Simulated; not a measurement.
## NiSi: a failed or faulty run and its cure

System: NiSi (4 atoms in the cell).
Method of run A: DFT PBE, scalar-relativistic, plane waves, PAW, no spin polarisation.

The structure derives from an entry of the Crystallography Open Database. The run did not end well. Text and figures count atoms from 1; the logs count them from 0 in places.

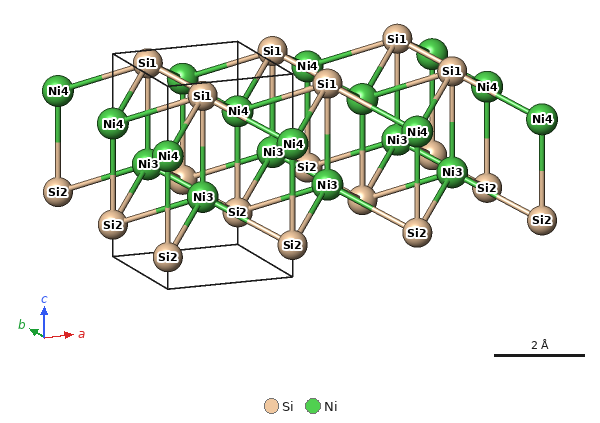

**Figure 1.** The input geometry (ball-and-stick view of the cell of the calculation, repeated 3 × 2 × 1, seen slightly off an axis; atoms are numbered from 1 in the order of the input). An atom can appear more than once, as a periodic image.

Input file, run A:
```yaml
crystal:
  lattice:
    - [3.02662, 0.0, 0.0]
    - [0.0, 3.2735, 0.0]
    - [0.0, 0.0, 4.69776]
  atoms:
    - { symbol: Si, position: [0.5, 0.5, 0.8423] }
    - { symbol: Si, position: [0.0, 0.0, 0.1577] }
    - { symbol: Ni, position: [0.5, 0.5, 0.34422] }
    - { symbol: Ni, position: [0.0, 0.0, 0.65578] }
basis:
  ecutwfc: 200
kpoints:
  mp_grid: { grid: [14, 12, 10] }
hamiltonian:
  xc: pbe
scf:
  occupations: { method: gaussian, width: 0.1 }
output:
  forces: true
  stress: true
  eigenvalues: true
relax:
  adjacent_minimum: "off"
  f_tol: 0.01
  max_steps: 60
  cell: { stress_tol: 0.05 }
```

Command:
```bash
dft run input.yaml --threads 1 --pin off --max-ram 2560MiB --backend cpu --events-out ev --progress --plain --runs-dir out
```

Hardware: 1 thread of Arm Neoverse V1, 24 GiB of memory available, shared host.

Output, shortened to warnings, some set-up lines, iterations and results (run A):
```
Warning: basis.ecutwfc = 200 eV is below the records' recommended 420 eV, and the density's cutoff is lower with it unless basis.ecutrho_ratio is high enough to keep the records' density cutoff: compare with a run at a higher cutoff
Error: variable-cell relaxation did not converge after 61 `relax_step` rows, as none of its last 15 fresh-basis SCF(s) at a relaxed cell met both thresholds with a finite energy. The last misses `relax.cell.stress_tol`: largest allowed force component 9.40e-3 eV/Å (`relax.f_tol` 1.00e-2 eV/Å), stress off the target on the free part of the cell 3.16e0 GPa (`relax.cell.stress_tol` 5.00e-2 GPa), …
Basis set: ecut = 200 eV, 303 PW (Γ), exchange–correlation on 30×32×48 points (8 copies of the dense FFT grid, shifted against one another)
Symmetry: 8 space group operations
k-points: 336 of 1680
Initial density: superposition of atomic densities (neutral atoms: chi_scale 0, normalization atom), corrected by the library's trained network
[...]
SCF iter   1: F=—  HF=-12926.476381 eV  |F-HF|=—  |Δ(HF+E_count)|=         —  Δρ=2.01e-1  dr2=8.05e0  ethr=1.77e-3  ⟨swp⟩=5.1  Hψ=35102  notcnv=0
SCF iter   2: F=—  HF=-12923.025774 eV  |F-HF|=—  |Δ(HF+E_count)|=    3.45e0  Δρ=4.23e-2  dr2=2.07e-1  ethr=1.77e-3  ⟨swp⟩=2.0  Hψ=20602  notcnv=0  defer=230
SCF iter   3: F=—  HF=-12922.524450 eV  |F-HF|=—  |Δ(HF+E_count)|=   5.01e-1  Δρ=1.95e-2  dr2=1.64e-1  ethr=4.71e-4  ⟨swp⟩=2.0  Hψ=20038  notcnv=0  defer=240
SCF iter   4: F=—  HF=-12922.488087 eV  |F-HF|=—  |Δ(HF+E_count)|=   3.64e-2  Δρ=2.96e-3  dr2=1.94e-3  ethr=3.74e-4  ⟨swp⟩=1.3  Hψ=9304  notcnv=0  defer=236
SCF iter   5: F=—  HF=-12922.488131 eV  |F-HF|=—  |Δ(HF+E_count)|=   4.35e-5  Δρ=6.20e-4  dr2=2.86e-4  ethr=4.40e-6  ⟨swp⟩=2.3  Hψ=13384  notcnv=0  defer=235
[... 515 lines ...]
SCF iter   6: F=—  HF=-12922.491369 eV  |F-HF|=—  |Δ(HF+E_count)|=   1.65e-9  Δρ=1.22e-6  dr2=5.10e-10  ethr=2.37e-11  ⟨swp⟩=2.2  Hψ=11488  notcnv=0
SCF iter   7: F=—  HF=-12922.491369 eV  |F-HF|=—  |Δ(HF+E_count)|=  4.91e-11  Δρ=4.38e-7  dr2=5.12e-11  ethr=1.00e-12  ⟨swp⟩=4.0  Hψ=29337  notcnv=0
SCF iter   8: F=-12922.491369 eV  HF=-12922.491369 eV  |F-HF|=0.00e0  |Δ(HF+E_count)|=  7.28e-12  Δρ=1.56e-7  dr2=6.71e-12  ethr=1.00e-12  ⟨swp⟩=3.0  Hψ=23923  notcnv=0
SCF 61 converged in 8 iterations: F = -12922.491369 eV  dr2 = 6.71e-12
relax step  61: F+E_penalty+E_count = -12922.49136854 eV  Δ(F+E_penalty+E_count) = -1.131e-1 eV  max|allowed force component| = 9.404e-3 eV/Å  Δτ_max = 0.0000 Å  P = +1.414 …
basis re-selected at this cell: Δ(F+E_penalty+E_count) = -1.131e-1 eV, ΔP = +1.405 GPa vs the last step (what re-selecting the basis moved, of the pressure what is left beyond the Pulay correction that the steps carried, after the strain that the cell walked since its last selection, with what the …
Step failed. What follows is not a result of the run: it is the report of the last solve that finished, which converged after 8 SCF iterations.
Free energy (F): -12922.491369 eV
Harris-Foulkes:  -12922.491369 eV  (|F-HF|=0.00e0)
Internal energy: -12922.484732 eV  (E = F + TS)
E sigma→0 (E₀):  -12922.488050 eV
Entropy (-TS):   -0.006637 eV (-1.659 meV/atom)
Fermi energy:    14.749542 eV
--- Per-component energies (eV) ---
  E_band       = -659.943892
  E_kinetic    = 727.133270
  E_local      = -9129.153181  (includes V_loc(G=0)·N_el)
  E_nonlocal   = 1403.891424
  E_hartree    = 3973.563079
  E_xc         = -289.738562
  E_vxc        = -324.908216  (∫ρ·V_xc dr)
  E_paw        = -4388.791145  (= ΣΔE_a)
  E_vpaw       = -1284.121280  (= ΣTr[D̂ρ^β])
  E_aug_tail   = 0.088138  (compensation charges beyond the density's cutoff)
  E_ewald      = -5219.477755
  E_smearing   = -0.006637  (= −TS)
  E_closure    = 0.000000  (closes the sum)
  Σ components = -12922.491369   (vs F -12922.491369, Δ=0.00e0)
--- Forces (eV/Å), atoms counted from 1 ---
  atom   1  Si     0.00000000     0.00000000     0.00147954
  atom   2  Si     0.00000000    -0.00000000    -0.00147954
  atom   3  Ni    -0.00000000    -0.00000000    -0.00940423
  atom   4  Ni     0.00000000     0.00000000     0.00940423
  max |Σ_I F_I| component: 0.00e0 eV/Å
--- Stress (GPa, compression-positive) ---
        3.156685       0.000000      -0.000000
        0.000000       0.075748      -0.000000
       -0.000000      -0.000000       1.009751
  P = ⅓ Tr σ = 1.4141 GPa (14.141 kbar)
End of that report.
[...]
```

> What should be changed in this input?

The run did not converge: “variable-cell relaxation did not converge after 61 `relax_step` rows, as none of its last 15 fresh-basis SCF(s) at a relaxed cell met both thresholds with a finite energy …” Its last values aren't those of a finished run. The program warns: the cutoff is below the recommended one.

A run of the same system that converges differs from this input as follows (lines with − go, lines with + come):
```diff
-  ecutwfc: 200
+  ecutwfc: 420
```

Output, shortened to warnings, some set-up lines, iterations and results (run B):
```
Basis set: ecut = 420 eV, 915 PW (Γ), exchange–correlation on 48×48×64 points (8 copies of the dense FFT grid, shifted against one another)
Symmetry: 8 space group operations
k-points: 336 of 1680
Initial density: superposition of atomic densities (neutral atoms: chi_scale 0, normalization atom), corrected by the library's trained network
[...]
SCF iter   1: F=—  HF=-12952.876466 eV  |F-HF|=—  |Δ(HF+E_count)|=         —  Δρ=4.84e-3  dr2=4.25e-3  ethr=1.77e-3  ⟨swp⟩=5.3  Hψ=38059  notcnv=0
SCF iter   2: F=—  HF=-12952.875536 eV  |F-HF|=—  |Δ(HF+E_count)|=   9.30e-4  Δρ=2.38e-3  dr2=1.37e-3  ethr=9.66e-6  ⟨swp⟩=2.0  Hψ=15862  notcnv=0
SCF iter   3: F=—  HF=-12952.875227 eV  |F-HF|=—  |Δ(HF+E_count)|=   3.09e-4  Δρ=7.23e-4  dr2=1.98e-4  ethr=3.12e-6  ⟨swp⟩=2.4  Hψ=13413  notcnv=0
SCF iter   4: F=—  HF=-12952.875194 eV  |F-HF|=—  |Δ(HF+E_count)|=   3.23e-5  Δρ=1.78e-4  dr2=1.93e-5  ethr=4.50e-7  ⟨swp⟩=2.6  Hψ=15262  notcnv=0
SCF iter   5: F=—  HF=-12952.875185 eV  |F-HF|=—  |Δ(HF+E_count)|=   9.45e-6  Δρ=6.90e-5  dr2=2.00e-6  ethr=4.40e-8  ⟨swp⟩=2.1  Hψ=13283  notcnv=0
[... 31 lines ...]
SCF iter   4: F=—  HF=-12952.878397 eV  |F-HF|=—  |Δ(HF+E_count)|=  7.28e-12  Δρ=7.67e-7  dr2=1.39e-10  ethr=6.86e-12  ⟨swp⟩=2.3  Hψ=15386  notcnv=0
SCF iter   5: F=-12952.878397 eV  HF=-12952.878397 eV  |F-HF|=3.64e-12  |Δ(HF+E_count)|=  8.00e-11  Δρ=1.87e-7  dr2=8.40e-12  ethr=1.00e-12  ⟨swp⟩=1.3  Hψ=10473  notcnv=0
SCF iter   6: F=-12952.878397 eV  HF=-12952.878397 eV  |F-HF|=1.82e-12  |Δ(HF+E_count)|=  3.64e-12  Δρ=8.02e-8  dr2=2.28e-12  ethr=1.00e-12  ⟨swp⟩=2.9  Hψ=30694  notcnv=0
SCF 5 converged in 6 iterations: F = -12952.878397 eV  dr2 = 2.28e-12
relax step   5: F+E_penalty+E_count = -12952.87839692 eV  Δ(F+E_penalty+E_count) = -9.229e-5 eV  max|allowed force component| = 1.656e-3 eV/Å  Δτ_max = 0.0000 Å  P = -0.020 …
basis re-selected at this cell: Δ(F+E_penalty+E_count) = -9.229e-5 eV, ΔP = +0.000 GPa vs the last step (what re-selecting the basis moved, of the pressure what is left beyond the Pulay correction that the steps carried, after the strain that the cell walked since its last selection, with what the …
SCF converged after 6 iterations
Free energy (F): -12952.878397 eV
Harris-Foulkes:  -12952.878397 eV  (|F-HF|=1.82e-12)
Internal energy: -12952.872848 eV  (E = F + TS)
E sigma→0 (E₀):  -12952.875623 eV
Entropy (-TS):   -0.005549 eV (-1.387 meV/atom)
Fermi energy:    15.576682 eV
--- Per-component energies (eV) ---
  E_band       = -617.539438
  E_kinetic    = 656.326952
  E_local      = -8952.573391  (includes V_loc(G=0)·N_el)
  E_nonlocal   = 1321.514111
  E_hartree    = 3867.973512
  E_xc         = -284.570720
  E_vxc        = -318.484624  (∫ρ·V_xc dr)
  E_paw        = -4287.212026  (= ΣΔE_a)
  E_vpaw       = -1060.270783  (= ΣTr[D̂ρ^β])
  E_aug_tail   = 0.001096  (compensation charges beyond the density's cutoff)
  E_ewald      = -5274.332383
  E_smearing   = -0.005549  (= −TS)
  E_closure    = -0.000000  (closes the sum)
  Σ components = -12952.878397   (vs F -12952.878397, Δ=0.00e0)
--- Forces (eV/Å), atoms counted from 1 ---
  atom   1  Si    -0.00000000    -0.00000000    -0.00165626
  atom   2  Si     0.00000000     0.00000000     0.00165626
  atom   3  Ni     0.00000000     0.00000000     0.00111507
  atom   4  Ni    -0.00000000    -0.00000000    -0.00111507
  max |Σ_I F_I| component: 2.17e-19 eV/Å
--- Stress (GPa, compression-positive) ---
       -0.007880      -0.000000       0.000000
       -0.000000      -0.042445       0.000000
        0.000000       0.000000      -0.009933
  P = ⅓ Tr σ = -0.0201 GPa (-0.201 kbar)
--- Relaxed structure (4 steps of the walk, 4 accepted, 1 SCFs on fresh bases) ---
  F+E_penalty+E_count = -12952.87839692 eV   max|allowed force component| = 1.656e-3 eV/Å   (the final SCF, on the basis selected at the relaxed cell)
  cell:  # Å, volume = 46.8823 Å³
    - [3.0552835546954284, 9.722902799130456e-34, 0.0]
    - [1.0515995504210488e-33, 3.2583147539334907, -1.2268661421578901e-33]
    - [0.0, -1.7606606653379104e-33, 4.709389707735278]
  atoms:
    - { symbol: Si, position: [0.49999999999999994, 0.49999999999999994, 0.8431827132357942] }
[...]
```

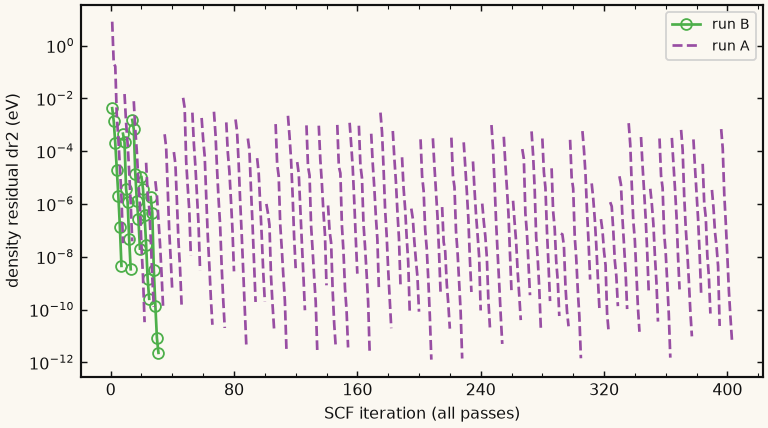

**Figure 2.** Convergence of the two runs: density residual dr2 against the SCF iteration. A break in a curve parts two SCF passes. Run B takes 31 iterations in all, and run A stops after 403.

The two runs side by side:

| quantity | run A | run B |
| --- | --- | --- |
| outcome | not converged | converged |
| free energy per atom (eV) | – | −3238.2196 |
| gap on the mesh (eV) | – | 0.00 |
| pressure (GPa) | – | −0.02 |
| volume per atom (Å³) | – | 11.72 |
| largest force (eV/Å) | – | 0.002 |
| SCF iterations | – | 31 |
| irreducible k-points | – | 336 |
| wall time (shared host) | 9.8 min | 2 min |

Notes on run B: The run has no spin polarisation, so a magnetic state may lie lower.
